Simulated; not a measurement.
Read the following structure.

```
CELL_PARAMETERS angstrom
2.67163 0.00000 0.00000
-1.33581 2.31370 0.00000
0.00000 0.00000 13.06137
ATOMIC_POSITIONS crystal
Pd 0.00000 0.00000 0.00000
Ru 0.66667 0.33333 0.83333
Pd 0.66667 0.33333 0.33333
Ru 0.33333 0.66667 0.16667
Pd 0.33333 0.66667 0.66667
Ru 0.00000 0.00000 0.50000
```

Say what kind of structure these coordinates give.

Answer. The structure is one of PdRu. The structure has R-3m (No. 166) symmetry and a rhombohedral (trigonal R) lattice. Atoms per cell: 6 (3 Pd, 3 Ru). The Pd atoms are each bonded to six Pd and six Ru in a cuboctahedral arrangement (2.67 Å to Pd, 2.67 Å to Ru). Ru sits among six Pd and six Ru in a cuboctahedral arrangement (2.67 Å to Pd, 2.67 Å to Ru). The bonds build a three-dimensional framework.

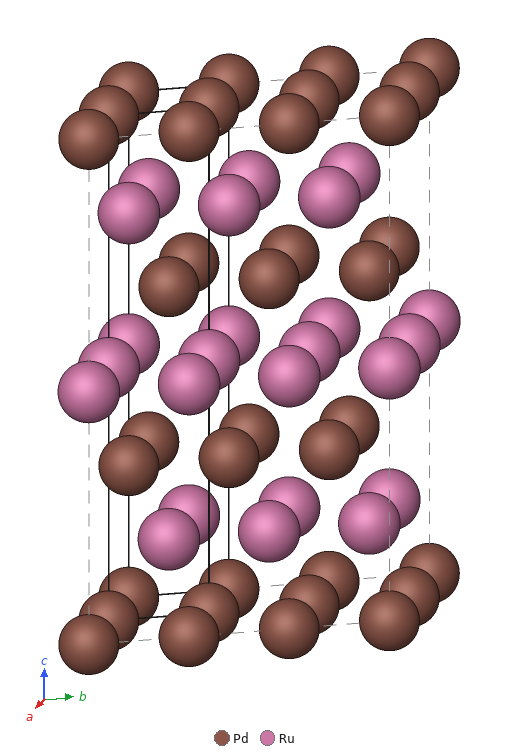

An orthographic spheres-only view of the structure, slightly off an axis. The solid box is one conventional unit cell, and 2×3×1 cells are shown.

The structure was taken from a structure listed in the Materials Project, with elements exchanged, so it need not be a known form of the compound. The cell was then strained or its atoms displaced on purpose. It was run through an electronic-structure code as a DFT input.

At this level of theory the cell isn't at rest (compressed, at 21 GPa), so its distances can differ from those at equilibrium, the more so the softer the solid.

Timing: the PBE single point behind this (2 atoms in its input) took 20 s (wall time) on one thread (processor not recorded). Launch command: `dft run input.yaml --threads 1 --pin off --max-ram 1331MiB --backend cpu --events-out ev --progress --plain --runs-dir out`. The program was a development build.
